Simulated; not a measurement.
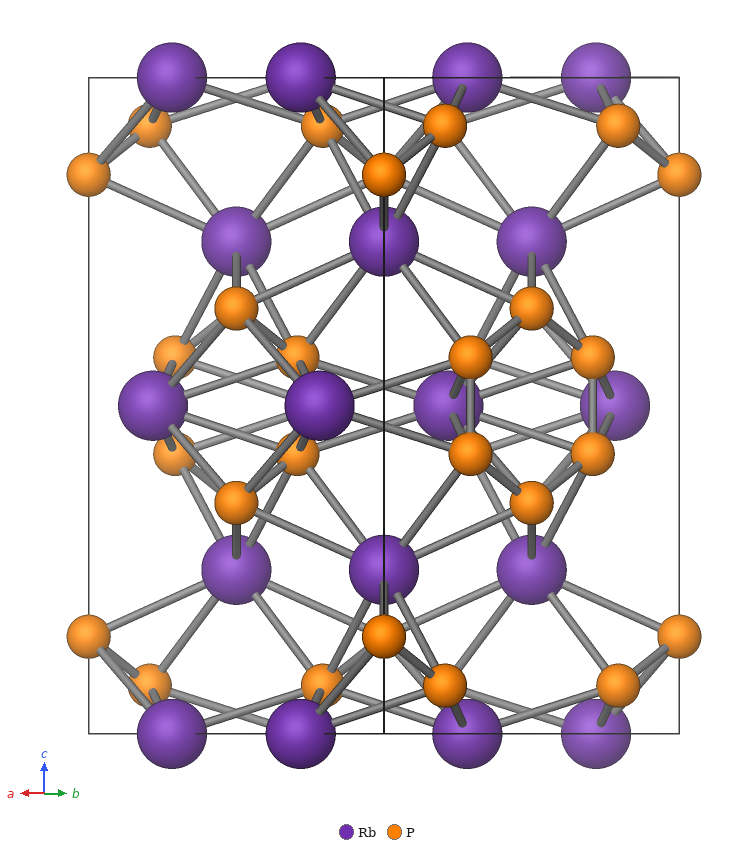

We look at a ball-and-stick model of the crystal along [110]. Lines trace the edges of the conventional unit cell.

The box has a = 9.121 Å, b = 9.759 Å, c = 14.809 Å, α = 90.00°, β = 90.00°, γ = 90.00°.

The composition is Rb$_{2}$P$_{3}$.

### Give the crystal system and centring.

Face-centred orthorhombic.

### What does the coordination shell of P look like?

Six Rb and two P (about 3.5 to 3.7 Å to Rb, 2.2 Å to P).

### Is the bonded network molecular, chain-like, layered or three-dimensional?

With all bonds counted the structure is a three-dimensional framework. Leaving out the bonds to Rb, what remains is separate P6 groups.

Provenance: a structure as deposited in the Crystallography Open Database, scaled to 103.7 % of the listed volume; not relaxed. The program was used for an electronic-structure calculation on it.

Run time: the run behind this (10 atoms in its input) took 2.2 min (wall time) on one thread (processor not recorded). The program was a development build.
